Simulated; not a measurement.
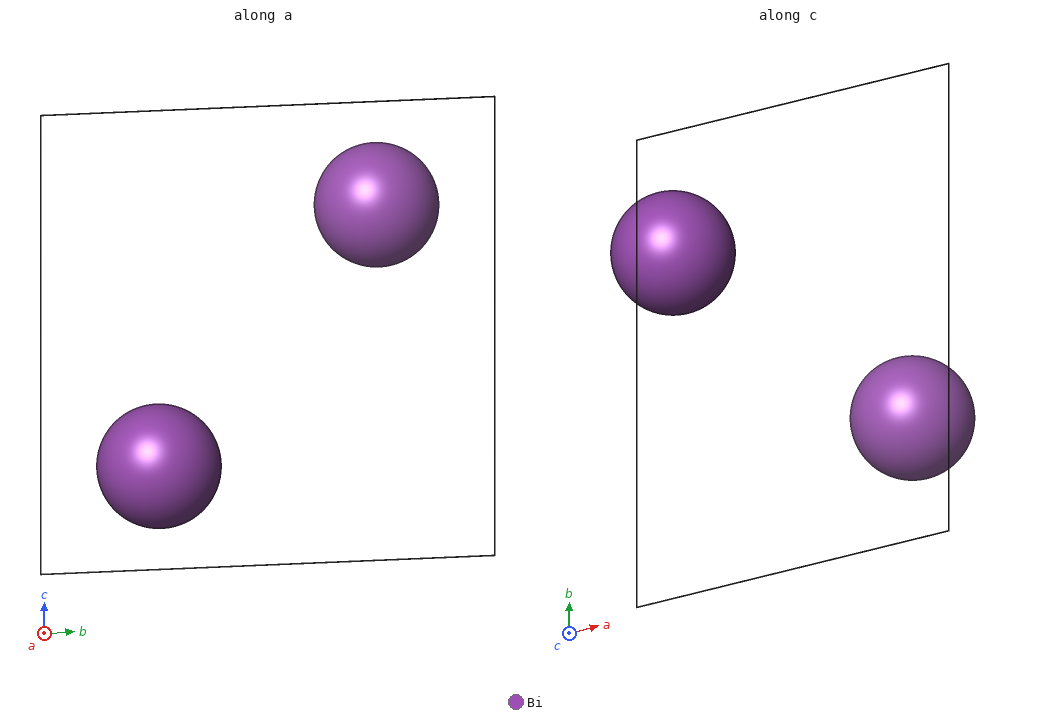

Ball-and-stick representation of a periodic structure, projected along the a axis and along the c axis. The conventional unit cell is outlined; an atom on or near a face, edge or corner is repeated at each equivalent position.

Bi, space group P-1 (No. 2), a = 3.18 Å, b = 4.52 Å, c = 4.54 Å, α = 84.31°, β = 76.43°, γ = 75.27°.

The calculation used an electronic-structure code, DFT PBE, scalar-relativistic, plane waves, PAW, with 420 eV cutoff, k-points about 0.18 Å⁻¹ apart, Gaussian smearing of 0.1 eV, no spin polarisation.

### Does it come out as a metal, or with a gap?

No gap: in this calculation bands cross the Fermi level.

### Would the cell expand or shrink if it could?

The computed pressure is 8.2 GPa (compressed: it would expand). The stress isn't hydrostatic: its largest component is 10.0 GPa in size.

Source of the structure: a measured structure from the Crystallography Open Database. The cell was then strained or its atoms displaced on purpose. It was the input of a calculation with the program.

At this level of theory the cell isn't at rest (compressed, at 8 GPa and forces up to 1.0 eV/Å), so its distances can differ from those at equilibrium, the more so the softer the solid.

The PBE single point behind this (2 atoms in its input) took 41 s on one thread (processor not recorded). The program was a development build.
